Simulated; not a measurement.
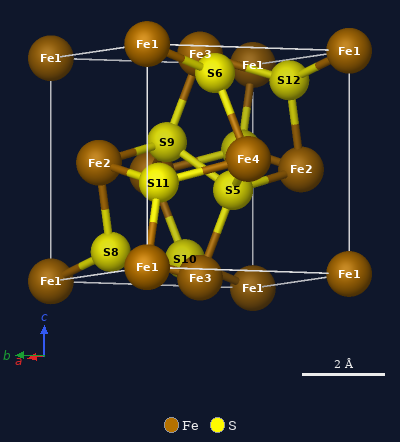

Fig. 1: The structure (ball-and-stick view of the cell of the calculation, seen at an oblique angle; atoms are numbered from 1 in the order of the input).

**Two runs on FeS$_{2}$**

System: FeS$_{2}$ (Pa-3, 12 atoms in the cell).
Method of run A: DFT PBE+U, scalar-relativistic, plane waves, PAW, Ueff = 4 eV on Fe d, spin-polarised.

The structure derives from an entry of the Crystallography Open Database. Text and figures count atoms from 1; the logs count them from 0 in places.

**The input, run A**
```yaml
crystal:
  lattice:
    - [5.5065395093, 0.0, 0.0]
    - [0.0, 5.5065395093, 0.0]
    - [0.0, 0.0, 5.5065395093]
  atoms:
    - { symbol: Fe, position: [0.0, 0.0, 0.0], spin: 4.0 }
    - { symbol: Fe, position: [0.5, 0.0, 0.5], spin: 4.0 }
    - { symbol: Fe, position: [0.5, 0.5, 0.0], spin: 4.0 }
    - { symbol: Fe, position: [0.0, 0.5, 0.5], spin: -4.0 }
    - { symbol: S, position: [0.3890942243, 0.3890942243, 0.3890942243] }
    - { symbol: S, position: [0.1109057757, 0.6109057757, 0.8890942243] }
    - { symbol: S, position: [0.8890942243, 0.1109057757, 0.6109057757] }
    - { symbol: S, position: [0.6109057757, 0.8890942243, 0.1109057757] }
    - { symbol: S, position: [0.6109057757, 0.6109057757, 0.6109057757] }
    - { symbol: S, position: [0.8890942243, 0.3890942243, 0.1109057757] }
    - { symbol: S, position: [0.1109057757, 0.8890942243, 0.3890942243] }
    - { symbol: S, position: [0.3890942243, 0.1109057757, 0.8890942243] }
basis:
  ecutwfc: 420
  ecutrho_ratio: 4
kpoints:
  mp_grid: { grid: [4, 4, 4] }
hamiltonian:
  xc: pbe
  hubbard: { sites: [{ species: Fe, l: d, u_eff: 4.0 }] }
scf:
  occupations: { method: gaussian, width: 0.05 }
  lower_state_search: "off"
output:
  forces: true
  stress: true
  eigenvalues: true
  populations: true
  hubbard: { sites: [{ species: Fe, l: d }] }
magnetization:
  spin_polarized: true
checkpoint:
  read: start.run
  write: ck
  compress: false
  write_wavefunctions: false
  write_every: 100000
```

Launched with:
```bash
dft run input.yaml --threads 4 --pin off --max-ram 10240MiB --backend cpu --events-out ev --progress --plain --runs-dir out
```

Hardware: 4 threads of AMD EPYC (Zen 5), 64 GiB of memory available, shared host.

**Output, shortened to warnings, some set-up lines, iterations and results (run A)**
```
WARN: the starting moments were not kept: the SCF closed with an absolute magnetisation of 2.9e-5 μB, where they sum to 16 μB in size (4 sites). That is at most 0.1 of that sum. Measured as dr2_m measures the in/out step, that magnetisation stands 1.7e-10 eV from none, at or under the dr2_threshold of 1.0e-7 eV: it is no larger than a step whose dr2_m would equal this threshold. The system may …
Basis set: ecut = 420 eV, 3239 PW (Γ), exchange–correlation on 80×80×80 points (8 copies of the dense FFT grid, shifted against one another)
Symmetry: 6 space group operations
k-points: 14 of 64
Initial density: read from a saved state, or passed on in memory by an earlier SCF of this step, an earlier step, the calling program or the single point that the run made first
[...]
SCF iter   1: F=—  HF=-25132.851516 eV  |F-HF|=—  |Δ(HF+E_count)|=         —  Δρ=9.44e-5 (↑9.44e-5 ↓9.44e-5)  dr2=4.58e-5  dr2_m=3.21e-12  M=0.000 μB ∫|m|=0.000 μB  β_m=0.30  …
SCF iter   2: F=—  HF=-25132.851510 eV  |F-HF|=—  |Δ(HF+E_count)|=   5.58e-6  Δρ=5.64e-5 (↑5.64e-5 ↓5.64e-5)  dr2=7.24e-6  dr2_m=1.06e-12  M=0.000 μB ∫|m|=0.000 μB  β_m=0.34  …
SCF iter   3: F=—  HF=-25132.851512 eV  |F-HF|=—  |Δ(HF+E_count)|=   2.30e-6  Δρ=4.24e-5 (↑4.24e-5 ↓4.24e-5)  dr2=4.45e-6  dr2_m=6.26e-13  M=0.000 μB ∫|m|=0.000 μB  β_m=0.53  …
SCF iter   4: F=—  HF=-25132.851519 eV  |F-HF|=—  |Δ(HF+E_count)|=   6.21e-6  Δρ=1.72e-5 (↑1.72e-5 ↓1.72e-5)  dr2=1.20e-6  dr2_m=3.18e-13  M=0.000 μB ∫|m|=0.000 μB  β_m=0.74  …
SCF iter   5: F=—  HF=-25132.851519 eV  |F-HF|=—  |Δ(HF+E_count)|=   7.12e-7  Δρ=7.85e-6 (↑7.85e-6 ↓7.85e-6)  dr2=2.90e-7  dr2_m=3.15e-13  M=0.000 μB ∫|m|=0.000 μB  β_m=0.87  …
SCF iter   6: F=-25132.851519 eV  HF=-25132.851519 eV  |F-HF|=4.98e-8  |Δ(HF+E_count)|=   1.92e-8  Δρ=3.00e-6 (↑3.00e-6 ↓2.99e-6)  dr2=5.22e-8  dr2_m=2.60e-13  M=0.000 μB …
SCF 1 converged in 6 iterations: F = -25132.851519 eV  dr2 = 5.22e-8
SCF converged after 6 iterations
Magnetization: 0.0000 μB (56.0000 up, 56.0000 down)
Absolute magnetization: 0.0000 μB (∫|ρ↑−ρ↓|, with the PAW one-centre terms)
Spin contamination: 0.0000 ħ² per cell (⟨S²⟩ above its minimum at these occupations)
Per-site moments (μB) at R_I (Å): [(-3.5197010191856365e-7, 0.9529108182141607), (-3.5197010214987596e-7, 0.9529108182141609), (-3.5197010208318594e-7, 0.9529108182141609), (1.111651010693965e-6, 0.9529108182141609), (-5.4614869854494114e-8, 0.8726648818593551), (-5.461486971764901e-8, …
Free energy (F): -25132.851519 eV
Harris-Foulkes:  -25132.851519 eV  (|F-HF|=4.98e-8)
Internal energy: -25132.851519 eV  (E = F + TS)
E sigma→0 (E₀):  -25132.851519 eV
Fermi energy:    11.936205 eV
--- Per-component energies (eV) ---
  E_band       = -1026.562428
  E_kinetic    = 2280.947921
  E_local      = -12206.797640  (includes V_loc(G=0)·N_el)
  E_nonlocal   = 1099.013304
  E_hartree    = 5191.790576
  E_xc         = -1255.404057
  E_vxc        = -1317.022611  (∫ρ·V_xc dr)
  E_hubbard    = 9.725919  (on-site DFT+U / exact-exchange correction)
  E_vhub       = -36.175271  (the Hubbard potential's part of the band-sum identity)
  E_paw        = -10265.298678  (= ΣΔE_a)
  E_vpaw       = -1230.097238  (= ΣTr[D̂ρ^β])
  E_aug_tail   = 0.003794  (compensation charges beyond the density's cutoff)
  E_ewald      = -9986.832659
  E_smearing   = -0.000000  (= −TS)
  E_closure    = -0.000000  (closes the sum)
  Σ components = -25132.851519   (vs F -25132.851519, Δ=0.00e0)
--- Forces (eV/Å), atoms counted from 1 ---
  atom   1  Fe     0.00000000    -0.00000000    -0.00000000
  atom   2  Fe     0.00000000     0.00000000    -0.00000000
  atom   3  Fe     0.00000000     0.00000000     0.00000000
  atom   4  Fe    -0.00000000    -0.00000000     0.00000000
  atom   5  S     -0.00005403    -0.00005869    -0.00006311
  atom   6  S      0.00005869     0.00006311    -0.00005403
  atom   7  S     -0.00006311     0.00005403     0.00005869
  atom   8  S      0.00005686    -0.00005686     0.00005686
  atom   9  S      0.00005403     0.00005869     0.00006311
  atom  10  S     -0.00005869    -0.00006311     0.00005403
  atom  11  S      0.00006311    -0.00005403    -0.00005869
  atom  12  S     -0.00005686     0.00005686    -0.00005686
  max |Σ_I F_I| component: 4.65e-18 eV/Å
--- Stress (GPa, compression-positive) ---
       -0.003506      -0.000018       0.000018
[...]
```

Run B used a changed input.

**The two runs side by side**

```tsv
quantity	run A	run B
outcome	converged	converged
free energy per atom (eV)	−2094.4043	−2094.2832
gap on the mesh (eV)	2.05	0.00
net moment of the cell (μB)	0.00	0.00
absolute moment of the cell (μB)	0.00	13.58
pressure (GPa)	0.00	25.69
largest force (eV/Å)	0.000	0.912
irreducible k-points	14	30
plane waves at Γ	3239	3239
wall time (shared host)	2.7 s	10 s
```

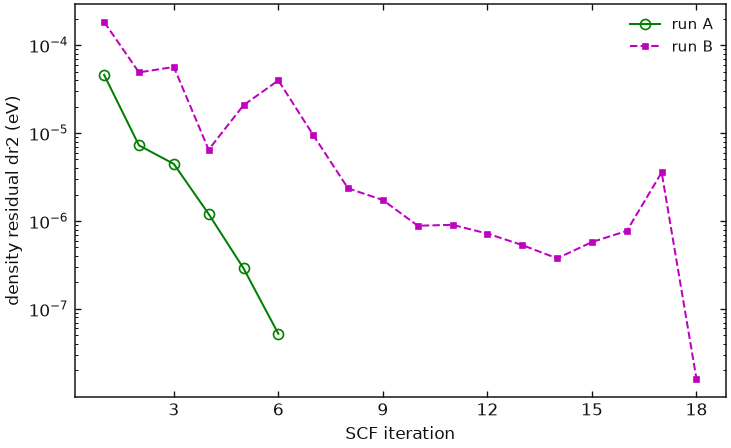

Fig. 2: Convergence of the two runs: density residual dr2 against the SCF iteration. Run A takes 6 iterations in all, and run B takes 18.

Which change of the input explains these differences?

The change (lines with − go, lines with + come):
```diff
-    - { symbol: Fe, position: [0.5, 0.5, 0.0], spin: 4.0 }
+    - { symbol: Fe, position: [0.5, 0.5, 0.0], spin: -4.0 }
```

With the same functional and potentials, run B lies 121.1 meV per atom higher. The gap of 2.05 eV on the mesh closes. The pressure goes from 0.00 to 25.69 GPa. The largest force goes from 0.000 to 0.912 eV/Å. The irreducible k-points go from 14 to 30. On the same kind of shared host run B took about 3.9 times as long.

**Output, shortened to warnings, some set-up lines, iterations and results (run B)**
```
Basis set: ecut = 420 eV, 3239 PW (Γ), exchange–correlation on 80×80×80 points (8 copies of the dense FFT grid, shifted against one another)
Symmetry: 4 space group operations
k-points: 30 of 64
Initial density: read from a saved state, or passed on in memory by an earlier SCF of this step, an earlier step, the calling program or the single point that the run made first
[...]
SCF iter   1: F=—  HF=-25131.397654 eV  |F-HF|=—  |Δ(HF+E_count)|=         —  Δρ=3.02e-4 (↑3.01e-4 ↓3.02e-4)  dr2=1.83e-4  dr2_m=6.58e-5  M=-0.000 μB ∫|m|=13.563 μB  β_m=0.30 …
SCF iter   2: F=—  HF=-25131.397716 eV  |F-HF|=—  |Δ(HF+E_count)|=   6.26e-5  Δρ=2.20e-4 (↑2.20e-4 ↓2.20e-4)  dr2=4.89e-5  dr2_m=4.31e-5  M=-0.000 μB ∫|m|=13.565 μB  β_m=0.57 …
SCF iter   3: F=—  HF=-25131.397848 eV  |F-HF|=—  |Δ(HF+E_count)|=   1.32e-4  Δρ=1.44e-4 (↑1.43e-4 ↓1.44e-4)  dr2=5.63e-5  dr2_m=1.12e-5  M=0.000 μB ∫|m|=13.567 μB  β_m=0.62  …
SCF iter   4: F=—  HF=-25131.397904 eV  |F-HF|=—  |Δ(HF+E_count)|=   5.64e-5  Δρ=7.30e-5 (↑7.30e-5 ↓7.04e-5)  dr2=6.46e-6  dr2_m=3.89e-6  M=-0.000 μB ∫|m|=13.571 μB  β_m=0.81 …
SCF iter   5: F=—  HF=-25131.397957 eV  |F-HF|=—  |Δ(HF+E_count)|=   5.26e-5  Δρ=8.34e-5 (↑8.34e-5 ↓7.80e-5)  dr2=2.07e-5  dr2_m=3.20e-6  M=0.000 μB ∫|m|=13.571 μB  β_m=0.91  …
[... 9 lines ...]
SCF iter  15: F=—  HF=-25131.398317 eV  |F-HF|=—  |Δ(HF+E_count)|=   2.51e-5  Δρ=1.77e-5 (↑1.77e-5 ↓1.64e-5)  dr2=5.76e-7  dr2_m=1.77e-7  M=0.000 μB ∫|m|=13.568 μB  β_m=1.00  …
SCF iter  16: F=—  HF=-25131.398325 eV  |F-HF|=—  |Δ(HF+E_count)|=   8.08e-6  Δρ=1.41e-5 (↑1.24e-5 ↓1.41e-5)  dr2=7.71e-7  dr2_m=5.68e-8  M=-0.000 μB ∫|m|=13.568 μB  β_m=1.00 …
SCF iter  17: F=—  HF=-25131.398326 eV  |F-HF|=—  |Δ(HF+E_count)|=   8.95e-7  Δρ=2.41e-5 (↑2.41e-5 ↓2.33e-5)  dr2=3.56e-6  dr2_m=3.80e-8  M=0.000 μB ∫|m|=13.568 μB  β_m=0.75  …
SCF iter  18: F=-25131.398326 eV  HF=-25131.398326 eV  |F-HF|=9.55e-9  |Δ(HF+E_count)|=   3.27e-7  Δρ=2.70e-6 (↑2.70e-6 ↓2.70e-6)  dr2=1.60e-8  dr2_m=3.54e-9  M=-0.000 μB …
SCF 1 converged in 18 iterations: F = -25131.398326 eV  dr2 = 1.60e-8
SCF converged after 18 iterations
Magnetization: -0.0000 μB (56.0000 up, 56.0000 down)
Absolute magnetization: 13.5799 μB (∫|ρ↑−ρ↓|, with the PAW one-centre terms)
Spin contamination: 7.2154 ħ² per cell (⟨S²⟩ above its minimum at these occupations)
Per-site moments (μB) at R_I (Å): [(3.0562556645770025, 0.9529108182141607), (3.056255664577001, 0.9529108182141609), (-3.056263061897186, 0.9529108182141609), (-3.056263061897186, 0.9529108182141609), (-0.00817803491289083, 0.8726648818593551), (-0.008178034912890536, 0.8726648818593549), …
Free energy (F): -25131.398326 eV
Harris-Foulkes:  -25131.398326 eV  (|F-HF|=9.55e-9)
Internal energy: -25131.396902 eV  (E = F + TS)
E sigma→0 (E₀):  -25131.397614 eV
Entropy (-TS):   -0.001424 eV (-0.119 meV/atom)
Fermi energy:    13.174192 eV
--- Per-component energies (eV) ---
  E_band       = -1058.412103
  E_kinetic    = 2271.643991
  E_local      = -12186.454594  (includes V_loc(G=0)·N_el)
  E_nonlocal   = 1135.993320
  E_hartree    = 5164.627011
  E_xc         = -1254.998030
  E_vxc        = -1316.072877  (∫ρ·V_xc dr)
  E_hubbard    = 6.191962  (on-site DFT+U / exact-exchange correction)
  E_vhub       = -39.933308  (the Hubbard potential's part of the band-sum identity)
  E_paw        = -10281.571704  (= ΣΔE_a)
  E_vpaw       = -1252.848725  (= ΣTr[D̂ρ^β])
  E_aug_tail   = 0.003800  (compensation charges beyond the density's cutoff)
  E_ewald      = -9986.832659
  E_smearing   = -0.001424  (= −TS)
  E_closure    = -0.000000  (closes the sum)
  Σ components = -25131.398326   (vs F -25131.398326, Δ=0.00e0)
--- Forces (eV/Å), atoms counted from 1 ---
  atom   1  Fe     0.00000000     0.00000000    -0.00000000
  atom   2  Fe     0.00000000     0.00000000     0.00000000
  atom   3  Fe     0.00000000    -0.00000000    -0.00000000
  atom   4  Fe    -0.00000000    -0.00000000     0.00000000
  atom   5  S      0.38175771     0.71842014     0.41323597
  atom   6  S     -0.38175771    -0.71842014     0.41323597
  atom   7  S      0.38176826    -0.71843346    -0.41322641
  atom   8  S     -0.38176826     0.71843346    -0.41322641
  atom   9  S     -0.38175771    -0.71842014    -0.41323597
  atom  10  S      0.38175771     0.71842014    -0.41323597
  atom  11  S     -0.38176826     0.71843346     0.41322641
  atom  12  S      0.38176826    -0.71843346     0.41322641
  max |Σ_I F_I| component: 5.55e-17 eV/Å
--- Stress (GPa, compression-positive) ---
       26.414854       0.000067       0.000000
[...]
```

For run A: Warnings: starting moments were lost or changed. For run B: The cell is under a pressure of 26 GPa at this level, so it is not at its volume of zero pressure.
